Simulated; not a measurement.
Cs₂AgSbCl₆

```cif
data_structure
_symmetry_space_group_name_H-M 'P 1'
_symmetry_Int_Tables_number 1
_cell_length_a 10.3839
_cell_length_b 10.3839
_cell_length_c 10.3839
_cell_angle_alpha 90.000
_cell_angle_beta 90.000
_cell_angle_gamma 90.000
_cell_volume 1119.63
loop_
_atom_site_label
_atom_site_type_symbol
_atom_site_fract_x
_atom_site_fract_y
_atom_site_fract_z
_atom_site_occupancy
Cs1 Cs 0.25000 0.25000 0.25000 1
Cs2 Cs 0.75000 0.75000 0.25000 1
Cs3 Cs 0.75000 0.25000 0.75000 1
Cs4 Cs 0.25000 0.75000 0.75000 1
Cs5 Cs 0.75000 0.25000 0.25000 1
Cs6 Cs 0.25000 0.75000 0.25000 1
Cs7 Cs 0.25000 0.25000 0.75000 1
Cs8 Cs 0.75000 0.75000 0.75000 1
Ag1 Ag 0.50000 0.00000 0.00000 1
Ag2 Ag 0.00000 0.50000 0.00000 1
Ag3 Ag 0.00000 0.00000 0.50000 1
Ag4 Ag 0.50000 0.50000 0.50000 1
Sb1 Sb 0.00000 0.00000 0.00000 1
Sb2 Sb 0.50000 0.50000 0.00000 1
Sb3 Sb 0.50000 0.00000 0.50000 1
Sb4 Sb 0.00000 0.50000 0.50000 1
Cl1 Cl 0.25171 0.00000 0.00000 1
Cl2 Cl 0.75171 0.50000 0.00000 1
Cl3 Cl 0.75171 0.00000 0.50000 1
Cl4 Cl 0.25171 0.50000 0.50000 1
Cl5 Cl 0.00000 0.25171 0.00000 1
Cl6 Cl 0.50000 0.75171 0.00000 1
Cl7 Cl 0.50000 0.25171 0.50000 1
Cl8 Cl 0.00000 0.75171 0.50000 1
Cl9 Cl 0.74829 0.00000 0.00000 1
Cl10 Cl 0.24829 0.50000 0.00000 1
Cl11 Cl 0.24829 0.00000 0.50000 1
Cl12 Cl 0.74829 0.50000 0.50000 1
Cl13 Cl 0.50000 0.24829 0.00000 1
Cl14 Cl 0.00000 0.74829 0.00000 1
Cl15 Cl 0.00000 0.24829 0.50000 1
Cl16 Cl 0.50000 0.74829 0.50000 1
Cl17 Cl 0.00000 0.00000 0.25171 1
Cl18 Cl 0.50000 0.50000 0.25171 1
Cl19 Cl 0.50000 0.00000 0.75171 1
Cl20 Cl 0.00000 0.50000 0.75171 1
Cl21 Cl 0.50000 0.00000 0.24829 1
Cl22 Cl 0.00000 0.50000 0.24829 1
Cl23 Cl 0.00000 0.00000 0.74829 1
Cl24 Cl 0.50000 0.50000 0.74829 1
```

Space group Fm-3m.

Level of theory: DFT LDA, scalar-relativistic, plane waves, PAW.

The density is the valence pseudo-density of a PAW calculation; it isn't the true density close to the nuclei.

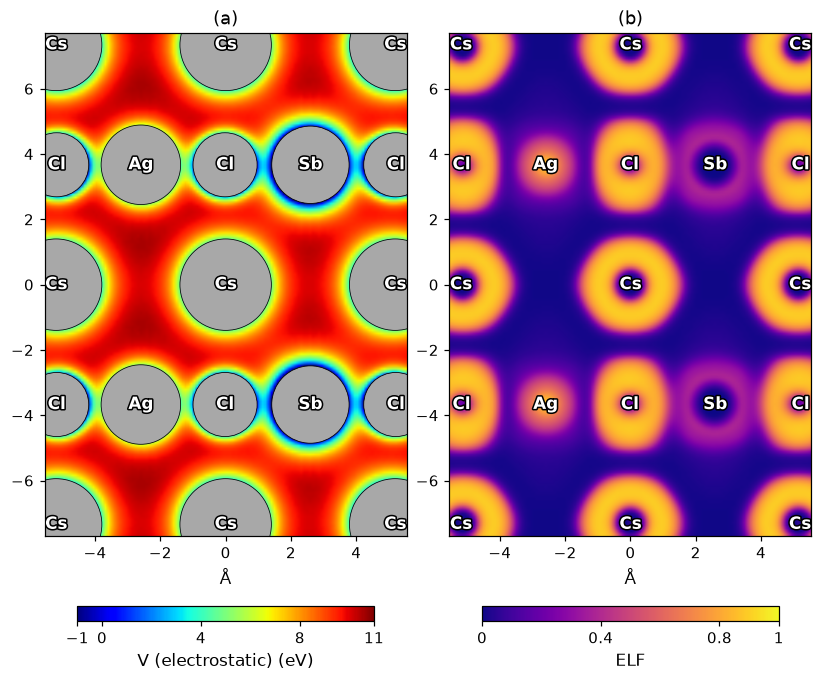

Figure 1. (a) electrostatic potential (local pseudopotential plus Hartree) felt by an electron; (b) electron localisation function on the (011) plane of the conventional cell. Grey discs cover the atomic cores in the potential map.

Question: What does the map show?

Answer: Atoms in the plane: Cs, Ag, Sb and Cl. Ag–Cl (2.58 Å): the ELF peaks at about 0.85 in the valence shell of Cl, 0.7 Å from its nucleus, and drops to about 0.15 between the two atoms; no shared electron pair shows on this line. Sb–Cl (2.61 Å): the ELF peaks at about 0.80 in the valence shell of Cl, 0.7 Å from its nucleus, and drops to about 0.30 between the two atoms. Cs–Cl (3.67 Å): the ELF is about 0.05 at the midpoint: an ionic contact with no shared pair. The features right at Cs and Ag lie inside the PAW spheres, where the map follows smoothed inner orbitals and isn't to be read closely. Outside the cores the potential energy rises away from the atoms and is highest about 1.9 Å from the nearest atoms; its zero is arbitrary.

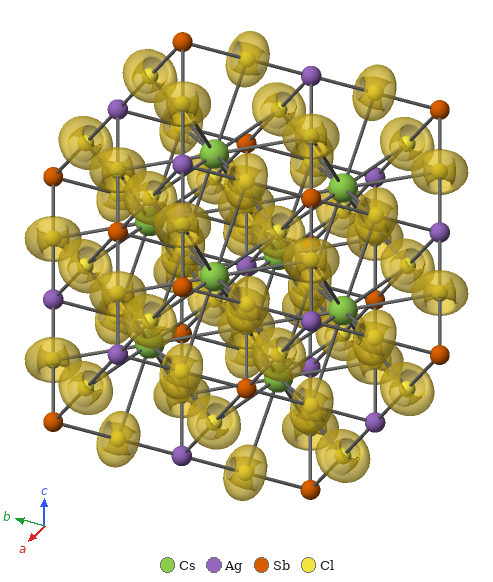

Figure 2. Isosurface of the ELF at 0.85 (yellow), seen at an oblique angle. Core shells and regions of very low density are left out. Sticks mark near contacts.

Question: Describe the localisation domains.

Answer: At this value the surface marks out 24 regions wrapped around Cl (the valence shell of each), counted in one cell of 40 atoms. Any copies at cell faces, edges or corners count once.

Question: What Bader charges does the calculation give?

Answer: Electrons move from Cs, Ag and Sb towards Cl. Bader charges: Cs +0.85, Ag +0.56, Sb +1.51 and Cl −0.63 e.

Question: Does the calculation give a band gap?

Answer: It is gapped, with a Kohn–Sham gap of 0.96 eV on the k-point mesh, an upper bound to the gap of this method.

The LDA single point behind this (10 atoms in its input) needed 71 s of wall time on 4 threads of Arm Neoverse N1, with a peak memory of 1.3 GiB. The command was `dft run input.yaml --threads 4 --pin off --max-ram 10240MiB --backend cpu --events-out ev --progress --plain --runs-dir out`. The host was shared, and the program was a development build.
